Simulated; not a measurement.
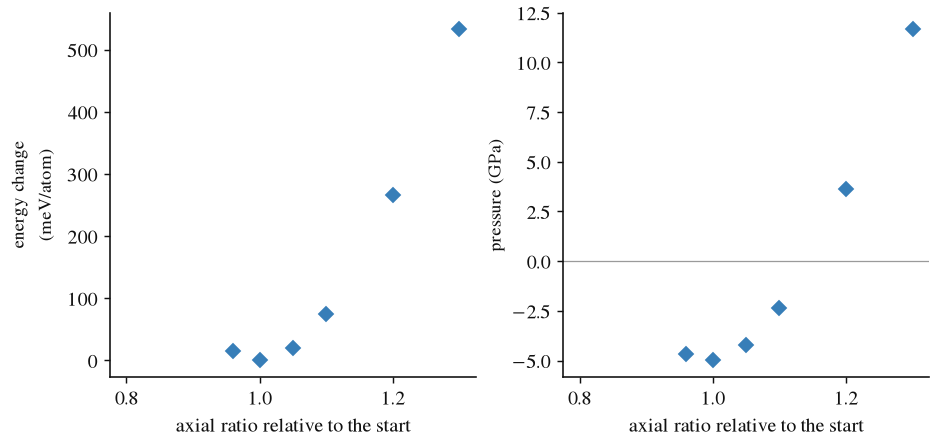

The plot gives the computed energy change and pressure against relative axial ratio for AlGaN₂, space group P3m1 (No. 156).

Starting cell:
```yaml
crystal:
  lattice:
    - [3.14528, 0.00000, 0.00000]
    - [-1.57264, 2.72389, 0.00000]
    - [0.00000, 0.00000, 5.09689]
  atoms:
    - { symbol: Al, position: [0.00000, 0.00000, 0.99926] }
    - { symbol: Ga, position: [0.66667, 0.33333, 0.49717] }
    - { symbol: N, position: [0.66667, 0.33333, 0.11180] }
    - { symbol: N, position: [0.00000, 0.00000, 0.62816] }
```

Computed with an electronic-structure code: deformation of a crystal at fixed volume, lengths along the axis scaled against those across it, fractional coordinates fixed, by plane-wave density functional theory with PAW datasets, free energies less that of the undisturbed cell, pressure positive in compression; scalar-relativistic. Level: LDA, no spin polarisation.

wave cutoff 420 eV; k mesh 12×12×6; occupations Gaussian; smearing width 0.05 eV; k shift (0, 0, 0) (mesh steps); start as given; path axial; axis direction (0, 0, 1) (Cartesian unit vector).

The points at relative axial ratio 0.80, 0.85 and 0.92 are left out of the plot. What values does the calculation give there?

```tsv
axial ratio relative to the start	energy change (meV/atom)	pressure (GPa)
0.80	490	9.3
0.85	253	2.2
0.92	64	-3.3
```

Keep in mind: reference crystal is not relaxed; the atomic fractions, and in a volume scan the shape, are frozen while scaling, which makes layered, chain and framework solids too stiff.

Run times: 9 of the runs behind this (LDA single point; inputs of 4 atoms) needed 4.3 to 8.1 s of wall time each (median 4.9 s), on one thread of Intel Xeon Platinum 8488C (Sapphire Rapids). Launch command: `dft run input.yaml --threads 1 --pin off --max-ram 2560MiB --backend cpu --events-out ev --progress --plain --runs-dir out`. The hosts were shared, and the program was a development build.
